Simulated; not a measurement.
## BN: 7 runs along one coordinate

System: BN (4 atoms in the cell).
Method: DFT PBE, scalar-relativistic, plane waves, PAW, no spin polarisation.

The 7 runs differ only in the geometry, by a strain of the cell at fixed fractional positions. Against run 4, the strain is εxx = −0.96 η and εyy = η. The structure derives from an entry of the Crystallography Open Database.

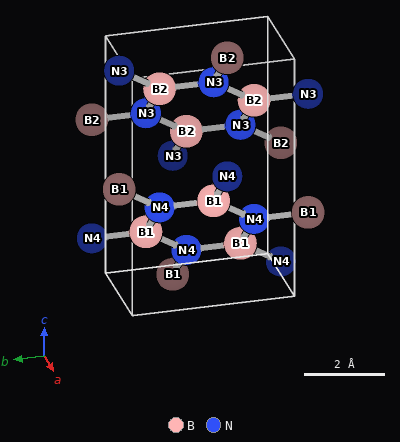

Figure 1. The structure of run 4 (ball-and-stick view of the cell 2 times as large as that of the calculation, set on its symmetry axes, seen at an oblique angle; neighbours outside the cell are drawn fainter; atoms are numbered from 1 in the order of the input). An atom can appear more than once, as a periodic image.

**Input of run 4**
```yaml
crystal:
  lattice:
    - [2.5540715384, 0.0, 0.0]
    - [-1.2770357692, 2.1251500182, 0.0]
    - [0.0, 0.0, 6.6612]
  atoms:
    - { symbol: B, position: [0.3333333333, 0.6666666667, 0.25] }
    - { symbol: B, position: [0.6666666667, 0.3333333333, 0.75] }
    - { symbol: "N", position: [0.3333333333, 0.6666666667, 0.75] }
    - { symbol: "N", position: [0.6666666667, 0.3333333333, 0.25] }
basis:
  ecutwfc: 420
kpoints:
  mp_grid: { grid: [12, 12, 4] }
hamiltonian:
  xc: pbe
scf:
  occupations: { method: gaussian, width: 0.05 }
output:
  forces: true
  stress: true
  eigenvalues: true
```

Command:
```bash
dft run input.yaml --threads 1 --pin off --max-ram 2560MiB --backend cpu --events-out ev --progress --plain --runs-dir out
```

Run 5 differs from it as follows:
```diff
-    - [2.5540715384, 0.0, 0.0]
-    - [-1.2770357692, 2.1251500182, 0.0]
+    - [2.4789517873, 0.0, 0.0]
+    - [-1.2394758937, 2.190205631, 0.0]
```

**Results, with one run withheld**

| run | strain parameter η (%) | free energy per atom, from the lowest run given (meV) | pressure (GPa) | gap on the mesh (eV) |
| --- | --- | --- | --- | --- |
| 1 | −2.0408 | 51.31 | 5.34 | 4.04 |
| 2 | −1.5306 | 35.24 | 4.86 | 4.07 |
| 3 | −1.0204 | 21.36 | 4.45 | 4.10 |
| 4 | 0.0000 | 0.06 | 3.82 | 4.16 |
| 5 | 3.0612 | ? | ? | ? |
| 6 | 4.0816 | 0.00 | 3.80 | 4.08 |
| 7 | 6.1224 | 50.95 | 5.21 | 3.86 |

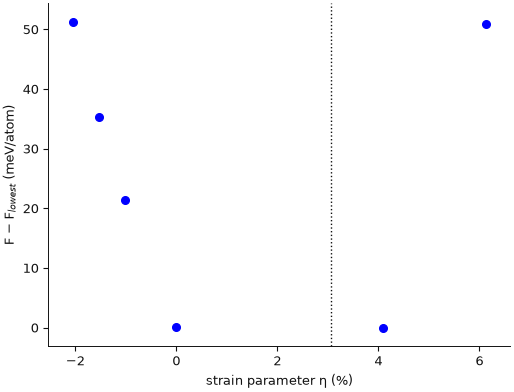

Figure 2. Free energy per atom of the runs given; the dotted line marks run 5.

Estimate the energy of run 5 from the others.

A cubic polynomial in the coordinate, fitted to the 6 runs given, misses them by at most 0.02 meV per atom. With x = η − 0.9354, it reads F = −12.015 − 9.0476 x + 4.0986 x² − 0.0027236 x³ (meV per atom). At run 5 it gives −12.75 meV per atom, and the run itself gives −12.71. The fit has its minimum at η = 2.0404 %. The gap on the mesh lies between 3.86 eV (run 7) and 4.19 eV (run 5); run 5 has 4.19 eV. These are gaps of this functional on this mesh, which can miss the band edges; they aren't the measured gap.

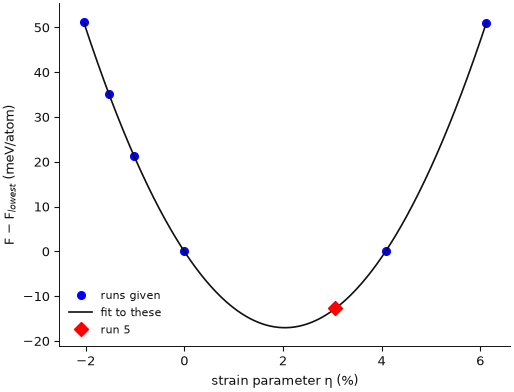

Figure 3. The fit and the withheld run.

**Output, shortened to warnings, some set-up lines, iterations and results (run 5)**
```
Basis set: ecut = 420 eV, 697 PW (Γ), exchange–correlation on 36×36×90 points (8 copies of the dense FFT grid, shifted against one another)
Symmetry: 8 space group operations
k-points: 129 of 576
Initial density: superposition of atomic densities (neutral atoms: chi_scale 0, normalization atom), corrected by the library's trained network
[...]
SCF iter   1: F=—  HF=-1084.791089 eV  |F-HF|=—  |Δ(HF+E_count)|=         —  Δρ=1.52e-3  dr2=2.28e-4  ethr=1.77e-3  ⟨swp⟩=6.7  Hψ=9514  notcnv=0
SCF iter   2: F=—  HF=-1084.792136 eV  |F-HF|=—  |Δ(HF+E_count)|=   1.05e-3  Δρ=7.56e-4  dr2=4.42e-5  ethr=1.42e-6  ⟨swp⟩=2.2  Hψ=3570  notcnv=0
SCF iter   3: F=—  HF=-1084.792428 eV  |F-HF|=—  |Δ(HF+E_count)|=   2.92e-4  Δρ=3.48e-4  dr2=8.99e-6  ethr=2.76e-7  ⟨swp⟩=2.0  Hψ=2436  notcnv=0
SCF iter   4: F=-1084.792507 eV  HF=-1084.792507 eV  |F-HF|=2.95e-7  |Δ(HF+E_count)|=   7.86e-5  Δρ=2.14e-5  dr2=5.21e-8  ethr=5.62e-8  ⟨swp⟩=2.1  Hψ=2578  notcnv=0
SCF iter   5: F=-1084.792507 eV  HF=-1084.792507 eV  |F-HF|=7.89e-9  |Δ(HF+E_count)|=   3.17e-7  Δρ=4.23e-6  dr2=3.67e-9  ethr=3.26e-10  ⟨swp⟩=2.0  Hψ=2580  notcnv=0
SCF iter   6: F=-1084.792507 eV  HF=-1084.792507 eV  |F-HF|=1.43e-10  |Δ(HF+E_count)|=   9.71e-9  Δρ=5.39e-7  dr2=6.12e-11  ethr=2.29e-11  ⟨swp⟩=1.1  Hψ=4866  notcnv=0
SCF 1 converged in 6 iterations: F = -1084.792507 eV  dr2 = 6.12e-11
SCF converged after 6 iterations
Free energy (F): -1084.792507 eV
Harris-Foulkes:  -1084.792507 eV  (|F-HF|=1.43e-10)
Internal energy: -1084.792507 eV  (E = F + TS)
E sigma→0 (E₀):  -1084.792507 eV
Fermi energy:    6.824523 eV
--- Per-component energies (eV) ---
  E_band       = -38.459301
  E_kinetic    = 366.950128
  E_local      = -696.403716  (includes V_loc(G=0)·N_el)
  E_nonlocal   = 115.675835
  E_hartree    = 224.936998
  E_xc         = -184.456645
  E_vxc        = -228.852378  (∫ρ·V_xc dr)
  E_paw        = -413.651952  (= ΣΔE_a)
  E_vpaw       = -45.703473  (= ΣTr[D̂ρ^β])
  E_aug_tail   = 0.000202  (compensation charges beyond the density's cutoff)
  E_ewald      = -497.843357
  E_smearing   = -0.000000  (= −TS)
  E_closure    = -0.000000  (closes the sum)
  Σ components = -1084.792507   (vs F -1084.792507, Δ=0.00e0)
--- Forces (eV/Å), atoms counted from 1 ---
  atom   1  B     -0.00000000     0.23889968     0.00000000
  atom   2  B      0.00000000    -0.23889968     0.00000000
  atom   3  N     -0.00000000     0.24224898     0.00000000
  atom   4  N      0.00000000    -0.24224898     0.00000000
  max |Σ_I F_I| component: 0.00e0 eV/Å
--- Stress (GPa, compression-positive) ---
       11.212677       0.000000       0.000000
        0.000000      -3.727035       0.000000
        0.000000       0.000000       2.841567
  P = ⅓ Tr σ = 3.4424 GPa (34.424 kbar)
```

Run times: 7 timed runs behind this (PBE single point; inputs of 4 atoms) needed 3.2 to 3.6 s of wall time each (median 3.5 s), on one thread of Arm Neoverse V1. The hosts were shared, so the times are rough. The program was a development build.
